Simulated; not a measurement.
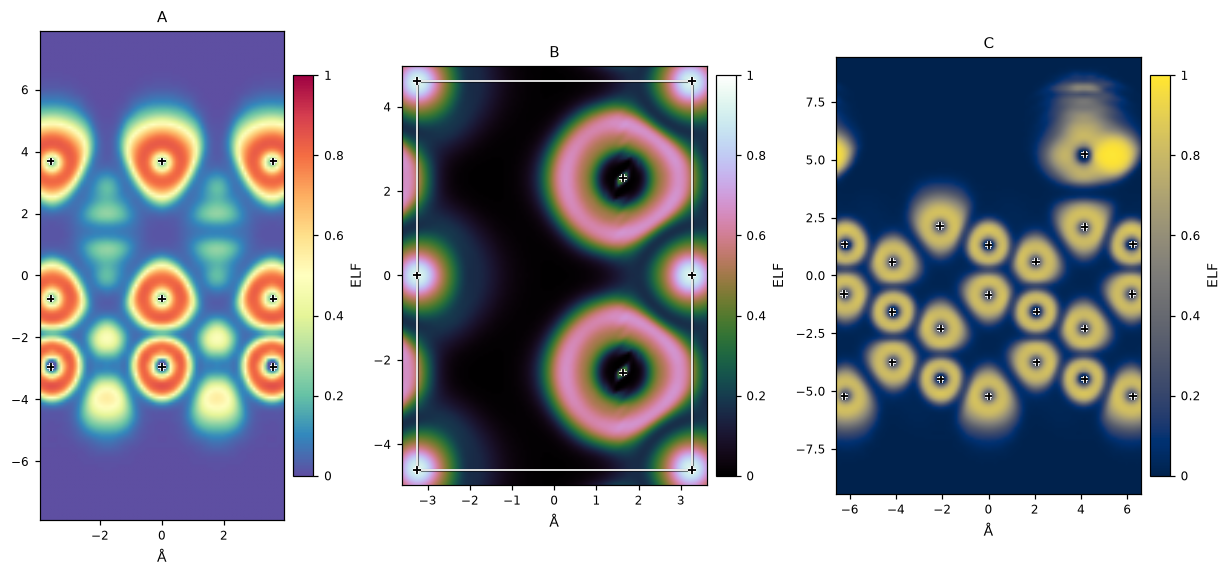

The ELF of 3 systems, each on a plane through atoms (crosses mark nuclei in the plane).

Computed with DFT PBE+D3(BJ), scalar-relativistic, plane waves, PAW.

System 1: Zr₁₂H₃CO₂₄ (slab), the (110) plane of the calculation cell, a cut from vacuum to vacuum. Relaxed with some atoms held in place (force components of up to 0.9 eV/Å remain on those); spin-polarised.

System 2: CdTe, the (110) plane of the conventional cell. Space group F-43m.

```
Cd Te
1.0
     6.51660    0.00000    0.00000
     0.00000    0.00000   -6.51660
     0.00000    6.51660    0.00000
Cd Te
4 4
Direct
  0.50000 0.50000 0.00000
  0.00000 0.50000 0.50000
  0.00000 0.00000 0.00000
  0.50000 0.00000 0.50000
  0.75000 0.75000 0.25000
  0.25000 0.75000 0.75000
  0.25000 0.25000 0.25000
  0.75000 0.25000 0.75000
```

System 3: ZrO₂ (slab), the (100) plane of the calculation cell, a cut from vacuum to vacuum. Relaxed with some atoms held in place (force components of up to 0.9 eV/Å remain on those).

```
CELL_PARAMETERS angstrom
7.19490 0.00000 0.00000
-3.59745 6.23097 0.00000
0.00000 0.00000 23.34327
ATOMIC_POSITIONS crystal
O 0.50000 0.50000 0.34271
O 0.50000 0.00000 0.34271
O 0.00000 0.50000 0.34271
O 0.00000 0.00000 0.34271
Zr 0.33333 0.16667 0.37417
Zr 0.33333 0.66667 0.37417
Zr 0.83333 0.16667 0.37417
Zr 0.83333 0.66667 0.37417
O 0.66667 0.33333 0.40563
O 0.66667 0.83333 0.40563
O 0.16667 0.33333 0.40563
O 0.16667 0.83333 0.40563
O 0.83333 0.66667 0.46854
O 0.83333 0.16667 0.46854
O 0.33333 0.66667 0.46854
O 0.33333 0.16667 0.46854
Zr 0.66667 0.33333 0.49971
Zr 0.66667 0.83333 0.49971
Zr 0.16667 0.33333 0.49971
Zr 0.16667 0.83333 0.49971
O 0.00000 0.50000 0.53169
O 0.00000 0.00000 0.53169
O 0.50000 0.50000 0.53169
O 0.50000 0.00000 0.53169
O 0.16667 0.83333 0.59235
O 0.16667 0.33333 0.59235
O 0.66667 0.83333 0.59235
O 0.66667 0.33333 0.59235
Zr 0.00000 0.50000 0.62401
Zr 0.00000 0.00000 0.62401
Zr 0.50000 0.50000 0.62401
Zr 0.50000 0.00000 0.62401
O 0.33333 0.66667 0.65824
O 0.33333 0.16667 0.65824
O 0.83333 0.66667 0.65824
O 0.83333 0.16667 0.65824
```

**Which map belongs to which system?**

Panel A is system 3, ZrO₂: the plane holds Zr and O. Zr–O (2.20 Å): the ELF peaks at about 0.85 in the valence shell of O, 0.6 Å from its nucleus, and drops to about 0.20 between the two atoms: no localised pair shows between them. Panel B is system 2, CdTe: the plane holds Cd and Te. Cd–Te (2.82 Å): the ELF is about 0.50 at the midpoint. Panel C is system 1, Zr₁₂H₃CO₂₄: the plane holds O, Zr and C. Zr–O (2.15 Å): the ELF peaks at about 0.85 in the valence shell of O, 0.6 Å from its nucleus, and drops to about 0.20 between the two atoms (no localised pair shows between them).

Wall time of the runs: PBE+D3(BJ) cell relaxation (2 atoms), 6.5 s on 4 threads; PBE+D3(BJ) relaxation (2 runs, 36 to 40 atoms), 24 s to 6.4 min each on 8 threads. They ran on various Arm Neoverse and Intel Xeon processors. Launch command of the longest: `dft run input.yaml --threads 8 --pin off --max-ram 20480MiB --backend cpu --events-out ev --progress --plain --runs-dir out`. This isn't a like-for-like benchmark. The hosts were shared, and the program was a development build.
